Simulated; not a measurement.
# Run report: MnO2, single-point calculation (part 2 of 2)

The same run, continued: MnO2 (6 atoms in the cell); DFT, HSE06, PAW, plane waves, scalar-relativistic, spin-polarised; cutoff 420 eV, 3×3×4 k-mesh, Fermi–Dirac smearing of 0.03 eV, collinear spins. The structure derives from an entry of the Crystallography Open Database. It belongs to a series of runs on one base structure; here: parallel moments, plain SCF.

Geometry of the input (Å; fractional positions):
```
4.3983  0.0000  0.0000
0.0000  4.3983  0.0000
0.0000  0.0000  2.8730
Mn 0.0000  0.0000  0.0000
Mn 0.5000  0.5000  0.5000
O  0.3051  0.3051  0.0000
O  0.1948  0.8052  0.5000
O  0.6948  0.6948  0.0000
O  0.8052  0.1948  0.5000
```

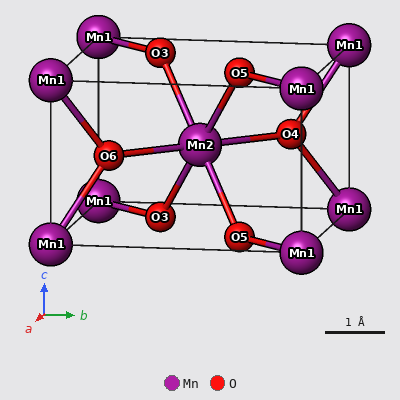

Fig. 1: The structure as given in the input (ball-and-stick view of the cell of the calculation, seen slightly off an axis; atoms are numbered from 1 in the order of the input).

### Log, continued
```
SCF iter   1: F=—  HF=-10064.482488 eV  |F-HF|=—  |Δ(HF+E_count)|=         —  Δρ=1.61e-4 (↑1.61e-4 ↓8.27e-5)  dr2=8.27e-6  dr2_m=5.23e-6  M=6.000 μB ∫|m|=6.480 μB  β_m=0.30  ethr=5.36e-6  ⟨swp⟩=3.3  Hψ=1515  notcnv=0
preconditioner: auto → none  [insulator: Δε(μ)=0.915 eV  Ē_g=15.500 eV  σ=0.030 eV  W_gap=1.00  n_scr=18 (ndim 8)  ℏωp=30.7 eV  f_vac=0.025  D(μ)=0.00/eV (n_scr^D=0)]
SCF iter   2: F=—  HF=-10064.482509 eV  |F-HF|=—  |Δ(HF+E_count)|=   2.08e-5  Δρ=7.92e-5 (↑7.92e-5 ↓6.75e-5)  dr2=1.52e-6  dr2_m=2.11e-6  M=6.000 μB ∫|m|=6.481 μB  β_m=0.41  ethr=1.40e-8  ⟨swp⟩=4.0  Hψ=2070  notcnv=0
SCF iter   3: F=—  HF=-10064.482511 eV  |F-HF|=—  |Δ(HF+E_count)|=   2.02e-6  Δρ=3.48e-5 (↑2.41e-5 ↓3.48e-5)  dr2=2.17e-7  dr2_m=3.48e-7  M=6.000 μB ∫|m|=6.481 μB  β_m=0.52  ethr=2.62e-9  ⟨swp⟩=3.6  Hψ=1609  notcnv=0
SCF iter   4: F=—  HF=-10064.482511 eV  |F-HF|=—  |Δ(HF+E_count)|=   5.50e-7  Δρ=2.18e-5 (↑2.18e-5 ↓1.84e-5)  dr2=6.67e-7  dr2_m=2.58e-8  M=6.000 μB ∫|m|=6.481 μB  β_m=0.55  ethr=3.94e-10  ⟨swp⟩=4.1  Hψ=1872  notcnv=0  defer=3
SCF iter   5: F=—  HF=-10064.482511 eV  |F-HF|=—  |Δ(HF+E_count)|=   1.04e-7  Δρ=7.95e-6 (↑7.52e-6 ↓7.95e-6)  dr2=9.45e-8  dr2_m=7.76e-9  M=6.000 μB ∫|m|=6.481 μB  β_m=0.48  ethr=3.94e-10  ⟨swp⟩=3.3  Hψ=1517  notcnv=0
SCF iter   6: F=—  HF=-10064.482511 eV  |F-HF|=—  |Δ(HF+E_count)|=   1.23e-8  Δρ=3.31e-6 (↑3.10e-6 ↓3.31e-6)  dr2=1.56e-8  dr2_m=8.85e-10  M=6.000 μB ∫|m|=6.481 μB  β_m=0.66  ethr=1.64e-10  ⟨swp⟩=2.3  Hψ=1204  notcnv=0  defer=7
SCF iter   7: F=-10064.482511 eV  HF=-10064.482511 eV  |F-HF|=2.42e-10  |Δ(HF+E_count)|=   2.52e-9  Δρ=5.85e-7 (↑5.03e-7 ↓5.85e-7)  dr2=3.25e-10  dr2_m=3.60e-11  M=6.000 μB ∫|m|=6.481 μB  ethr=2.81e-11  ⟨swp⟩=3.7  Hψ=1536  notcnv=0  defer=7
SCF 3 converged in 7 iterations: F = -10064.482511 eV  dr2 = 3.25e-10
  Residual-converged pass: ⟨swp⟩=3.8  Hψ=1651  notcnv=0  max |occ|·‖R‖ = 2.6e-7 eV (tolerance 2.7e-7 eV)  dr2=3.42e-10  dr2_m=4.07e-11  dr2_onsite=4.50e-11  max |Δocc| = 6.7e-16
hybrid outer 2: dexx = +1.012e-5 eV, tail = 6.56e-7 eV, Δε = 1.00e-2 eV (about 3.97e-4 eV left of the loop's levels), ΔF = 5.25e-3 eV/Å (tail 2.71e-3)
Exchange kernel: α = 0.2500, screened, ω = 0.2079 Å⁻¹, Wigner–Seitz truncation, v(0) = 991.2476 eV·Å³, q-mesh 3×3×4, nearest image of the exchange supercell L = 11.49 Å, pair-density grid 24×24×18, without the augmentation charges, whose exchange is taken in its separable form by FFT convolution over the k-point m [...]
Frozen-core exchange: fock
SCF iter   1: F=—  HF=-10064.482511 eV  |F-HF|=—  |Δ(HF+E_count)|=         —  Δρ=9.54e-6 (↑3.85e-6 ↓9.54e-6)  dr2=4.36e-8  dr2_m=1.82e-8  M=6.000 μB ∫|m|=6.481 μB  β_m=0.30  ethr=6.07e-9  ⟨swp⟩=4.0  Hψ=1420  notcnv=0
preconditioner: auto → none  [insulator: Δε(μ)=0.912 eV  Ē_g=15.500 eV  σ=0.030 eV  W_gap=1.00  n_scr=18 (ndim 8)  ℏωp=30.7 eV  f_vac=0.025  D(μ)=0.00/eV (n_scr^D=0)]
SCF iter   2: F=—  HF=-10064.482511 eV  |F-HF|=—  |Δ(HF+E_count)|=   2.81e-8  Δρ=7.67e-6 (↑7.67e-6 ↓6.84e-6)  dr2=6.12e-9  dr2_m=2.27e-8  M=6.000 μB ∫|m|=6.481 μB  β_m=0.42  ethr=7.06e-11  ⟨swp⟩=4.2  Hψ=1726  notcnv=0
SCF iter   3: F=—  HF=-10064.482511 eV  |F-HF|=—  |Δ(HF+E_count)|=   4.47e-9  Δρ=6.14e-6 (↑6.14e-6 ↓4.48e-6)  dr2=2.36e-9  dr2_m=1.29e-8  M=6.000 μB ∫|m|=6.481 μB  β_m=0.71  ethr=1.01e-11  ⟨swp⟩=3.0  Hψ=1386  notcnv=0  defer=5
SCF iter   4: F=—  HF=-10064.482511 eV  |F-HF|=—  |Δ(HF+E_count)|=   6.70e-9  Δρ=3.71e-6 (↑1.40e-6 ↓3.71e-6)  dr2=1.29e-8  dr2_m=7.31e-10  M=6.000 μB ∫|m|=6.481 μB  β_m=0.69  ethr=4.07e-12  ⟨swp⟩=4.0  Hψ=1786  notcnv=0
SCF iter   5: F=—  HF=-10064.482511 eV  |F-HF|=—  |Δ(HF+E_count)|=   2.51e-9  Δρ=1.04e-6 (↑9.00e-7 ↓1.04e-6)  dr2=1.68e-9  dr2_m=1.08e-10  M=6.000 μB ∫|m|=6.481 μB  β_m=0.66  ethr=4.07e-12  ⟨swp⟩=3.6  Hψ=1687  notcnv=0  defer=1
SCF iter   6: F=-10064.482511 eV  HF=-10064.482511 eV  |F-HF|=1.82e-11  |Δ(HF+E_count)|=  2.64e-10  Δρ=2.80e-7 (↑2.80e-7 ↓1.55e-7)  dr2=3.19e-11  dr2_m=1.77e-11  M=6.000 μB ∫|m|=6.481 μB  ethr=2.88e-12  ⟨swp⟩=2.9  Hψ=1278  notcnv=0  defer=4
SCF 4 converged in 6 iterations: F = -10064.482511 eV  dr2 = 3.19e-11
  Residual-converged pass: ⟨swp⟩=3.1  Hψ=1461  notcnv=0  max |occ|·‖R‖ = 2.7e-7 eV (tolerance 2.7e-7 eV)  dr2=3.15e-11  dr2_m=1.83e-11  dr2_onsite=1.18e-11  max |Δocc| = 1.2e-17
```

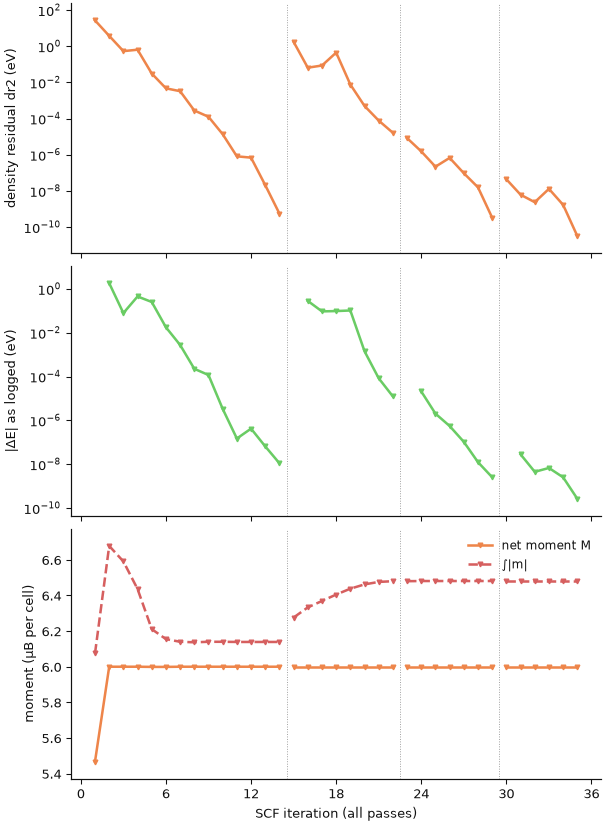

Fig. 2: Convergence of the self-consistent field: density residual dr2, size of the energy change and magnetic moment against the SCF iteration. The run starts with a semilocal functional; after that each stretch between dotted lines is one SCF of the hybrid functional between two exact rebuilds of the exchange operator by the outer loop. Early passes are stopped at a loose threshold. The passes take 14, 8, 7 and 6 iterations. The net moment goes from 5.5 to 6.0 μB per cell.

```
hybrid outer 3: dexx = +4.299e-8 eV, tail = 7.39e-10 eV, Δε = 4.51e-4 eV (about 1.87e-5 eV left of the loop's levels), ΔF = 7.00e-5 eV/Å (tail 5.96e-5)
this state was not tested for a lower state beside it, because the functional holds exact exchange (a hybrid, or Hartree-Fock), whose exchange loop this test does not read (fock_operator); [...]
hybrid SCF converged: 3 outer / 21 inner (+14 warm-up), last move |dexx| = 4.30e-8 eV, tail = 7.39e-10 eV
Magnetization: 6.0000 μB (30.0000 up, 24.0000 down)
Absolute magnetization: 6.5132 μB (∫|ρ↑−ρ↓|, with the PAW one-centre terms)
Spin contamination: 0.1087 ħ² per cell (⟨S²⟩ above its minimum at these occupations)
Per-site moments (μB) at R_I (Å): [(2.605702656950173, 0.7752871671231534), (2.6057026569501756, 0.7752871671231533), (0.007449139821341013, 0.7752871671231534), (0.007449139821340773, 0.7752871671231534), (0.007449139821340898, 0.7752871671231533), (0.007449139821340929, 0.7752871671231534)]
Free energy (F): -10064.482511 eV
Frozen-core exchange: fock
Harris-Foulkes:  -10064.482511 eV  (|F-HF|=1.82e-11)
Internal energy: -10064.482511 eV  (E = F + TS)
E sigma→0 (E₀):  -10064.482511 eV
Fermi energy:    10.054697 eV
--- Per-component energies (eV) ---
  E_band       = -736.492689
  E_kinetic    = 1301.152524
  E_local      = -5431.741424  (includes V_loc(G=0)·N_el)
  E_nonlocal   = 655.946263
  E_hartree    = 2127.182671
  E_xc         = -418.221464
  E_vxc        = -529.908780  (∫ρ·V_xc dr)
  E_exx        = -206.472968  (= α·E_x^exact, valence–valence)
  E_paw        = -3113.881919  (= ΣΔE_a)
  E_vpaw       = -573.370248  (= ΣTr[D̂ρ^β])
  E_aug_tail   = 0.009773  (compensation charges beyond the density's cutoff)
  E_ewald      = -4977.956202
  E_core_change = -0.499766  (= ΣΔE_core)
  E_smearing   = -0.000000  (= −TS)
  E_closure    = 0.000000  (closes the sum)
  Σ components = -10064.482511   (vs F -10064.482511, Δ=-3.64e-12)
--- Forces (eV/Å), atoms counted from 1 ---
  atom   1  Mn     0.00000000    -0.00000000     0.00000000
  atom   2  Mn    -0.00000000     0.00000000     0.00000000
  atom   3  O      0.10464046     0.10464046     0.00000000
  atom   4  O     -0.10464046     0.10464046     0.00000000
  atom   5  O     -0.10464046    -0.10464046     0.00000000
  atom   6  O      0.10464046    -0.10464046     0.00000000
  max |Σ_I F_I| component: 1.39e-17 eV/Å
--- Stress (GPa, compression-positive) ---
       -3.672450       0.000000       0.000000
        0.000000      -3.672450       0.000000
        0.000000       0.000000      -4.488915
  P = ⅓ Tr σ = -3.9446 GPa (-39.446 kbar)
--- Band table (eV; the first three rows and the last of 18) ---
  k-point 0 ↑: bands = ["-78.0660", "-78.0640", "-45.2468", "-45.2401", "-45.2285", "-45.2285", "-45.1933", "-45.1933", "-11.8330", "-9.8779", "-9.3853", "-9.3853", "0.9209", "1.5707", "1.8388", "3.3447", "3.3447", "4.8495", "5.2251", "5.2251", "5.3511", "5.5659", "5.5659", "5.9088", "6.3587", "8.1410", "8.4842", "8.8091", "8.8091", "8.9972", "10.5109", "14.0581", "14.0581", "14.7487"]
  k-point 1 ↑: bands = ["-78.0614", "-78.0600", "-45.2986", "-45.2941", "-45.2191", "-45.2191", "-45.1904", "-45.1904", "-11.2178", "-9.7304", "-9.5066", "-9.5066", "1.8351", "2.2809", "2.4933", "2.9295", "2.9295", "4.2329", "4.4956", "4.8293", "4.9467", "4.9467", "6.0932", "6.5834", "6.5834", "7.3751", "7.9566", "8.3340", "8.7222", "8.7222", "11.4232", "13.1330", "13.1330", "13.8513"]
  k-point 2 ↑: bands = ["-78.0564", "-78.0564", "-45.3492", "-45.3492", "-45.2091", "-45.2091", "-45.1880", "-45.1880", "-10.0717", "-10.0717", "-9.6296", "-9.6296", "2.7824", "2.7824", "2.7859", "2.7859", "3.8155", "3.8155", "3.9956", "3.9956", "5.0768", "5.0768", "5.7456", "5.7456", "6.5143", "6.5143", "7.7029", "7.7029", "8.7251", "8.7251", "12.3858", "12.3858", "12.9546", "12.9546"]
  k-point 8 ↓: bands = ["-73.8447", "-73.8447", "-40.9049", "-40.9046", "-40.6676", "-40.6674", "-40.6545", "-40.6541", "-9.8550", "-9.8293", "-9.6862", "-9.6537", "2.8061", "3.2057", "3.5425", "3.6183", "4.5969", "5.2129", "5.3962", "5.6165", "7.7073", "7.7266", "7.9249", "8.4411", "12.4576", "13.1480", "13.3883", "13.4483", "13.6368", "14.0325", "14.3392", "14.9334", "15.2731", "16.2524"]
  guard bands above this table: 4 of the run's 38 bands. The solve was not asked for them (output.publish_guard_bands: true or output.eigenvalues: true publishes all)
```

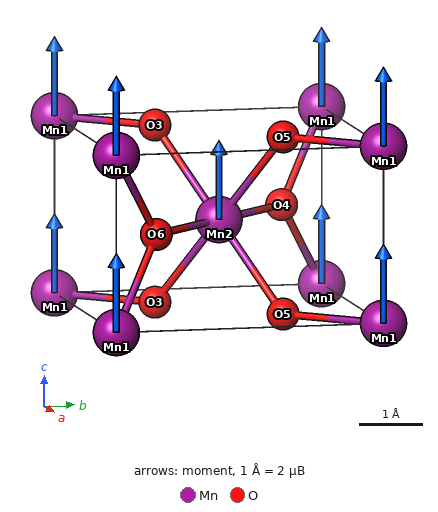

Fig. 3: Magnetic moments of the sites as blue arrows (ball-and-stick view of the cell of the calculation, seen slightly off an axis; atoms are numbered from 1 in the order of the input); small moments hardly show. The run is collinear, so the axis drawn is arbitrary. Site moments: Mn1, Mn2 (2.61 μB). They are counted near the atoms and needn't add up to the moment of the cell.

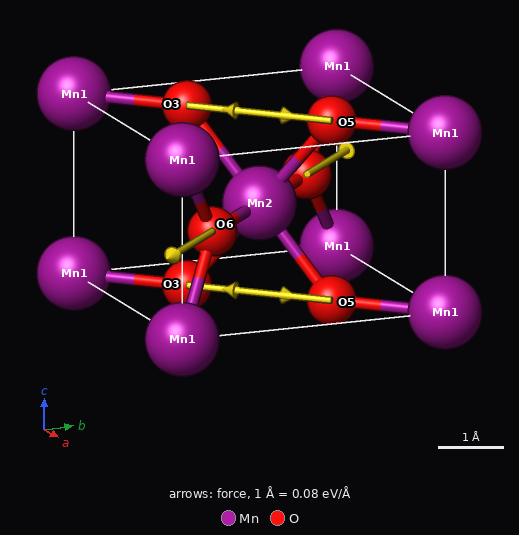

Fig. 4: Forces on the atoms as yellow arrows (ball-and-stick view of the cell of the calculation, seen slightly off an axis; atoms are numbered from 1 in the order of the input). The largest act on all 4 O atoms (0.15 eV/Å). 

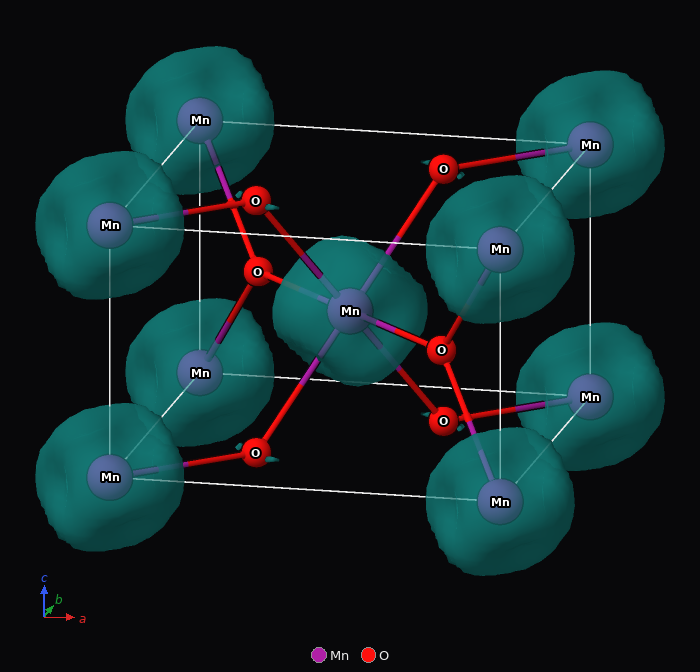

Fig. 5: Isosurface of the magnetisation density (up minus down) at +0.3 e/Å³ (teal), seen slightly off an axis. Sticks mark near contacts. The outline is the cell set on symmetry axes. The cell of the calculation (6 atoms) carries 6.0 μB net. In a PAW calculation such maps are meaningful between the atoms, not at the nuclei.

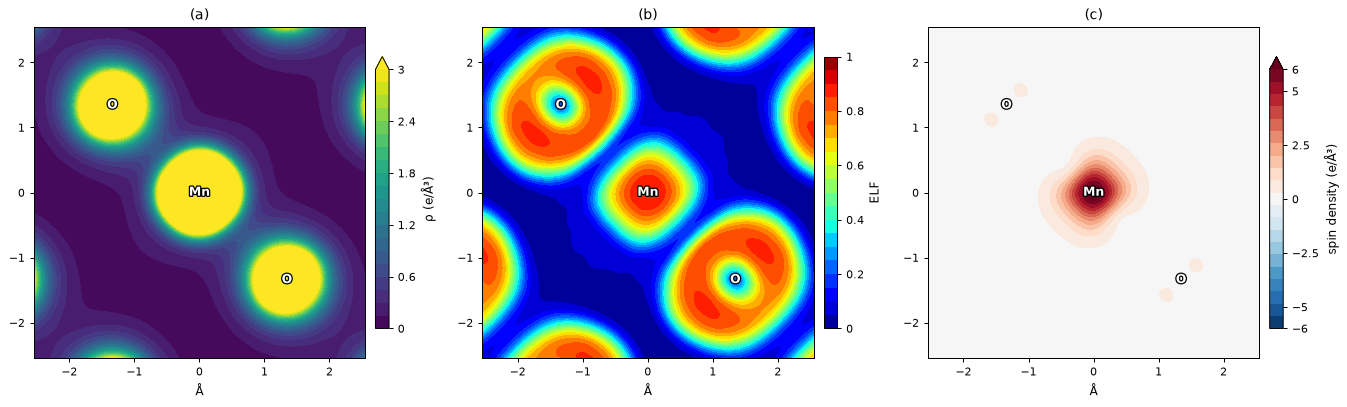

Fig. 6: (a) valence pseudo-density; (b) electron localisation function; (c) magnetisation density (up minus down) on the (001) plane of the conventional cell. The plane passes through Mn and O nuclei. Mn–O (1.90 Å): ρ is about 0.78 e/Å³ halfway; the ELF is about 0.25 at the midpoint. Away from the nuclei the density in this plane falls to 0.04 e/Å³ at its lowest. The strong features right at Mn lie inside the PAW spheres (semicore, d or f shells) and say nothing about bonding. The cell of the calculation (6 atoms) carries 6.0 μB net.

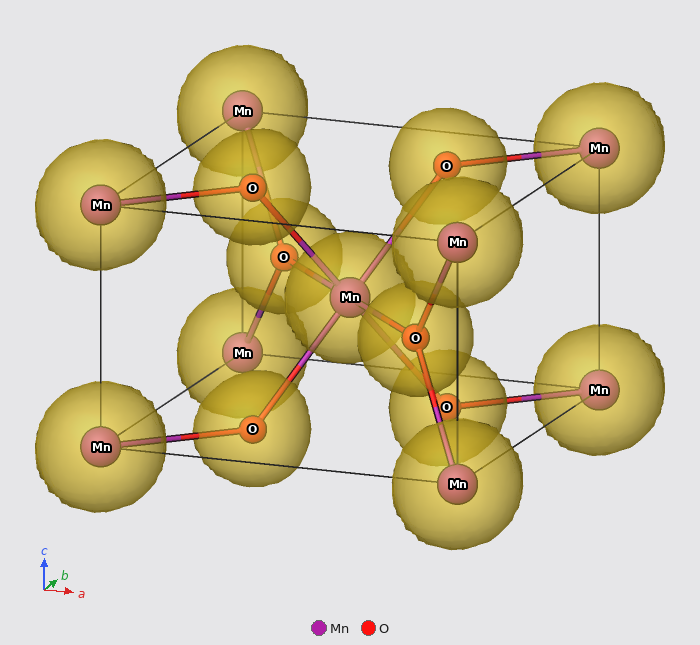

Fig. 7: Isosurface of the valence pseudo-density at 1.5 e/Å³ (yellow), seen slightly off an axis. Sticks mark near contacts. The outline is the cell set on symmetry axes. At this value the density breaks into separate islands; it holds about 70 % of the electrons treated as valence (semicore included). It is pinched off along the Mn–O (1.88 Å) contacts. On the grid the lowest density along these lines, outside the cores, is 0.84 e/Å³ (Mn–O, 1.88 Å).

### Results in brief

```json
{"quantity": "outcome", "value": "converged"}
{"quantity": "space group (tolerance 0.01 Å)", "value": "P4₂/mnm (136)"}
{"quantity": "electrons treated", "value": "54"}
{"quantity": "free energy", "value": "−10064.4825 eV"}
{"quantity": "Fermi energy", "value": "10.055 eV"}
{"quantity": "net moment of the cell", "value": "6.00 μB"}
{"quantity": "integrated absolute moment", "value": "6.51 μB"}
{"quantity": "pressure", "value": "−3.94 GPa"}
{"quantity": "largest force (length of the vector)", "value": "0.148 eV/Å"}
{"quantity": "wall time", "value": "18 s (CPU time 57 s)"}
{"quantity": "peak memory", "value": "0.74 GiB"}
```

### Remarks

Warnings of the run: no lower state was ruled out; the exchange loop's threshold is looser than advised for the stress; the SCF threshold is looser than advised for the printed stress. The k-point mesh may be coarse for a cell of this size, so the results may not be converged.

Hardware used: 4 threads of Arm Neoverse V2. The host was shared, and the program was a development build.
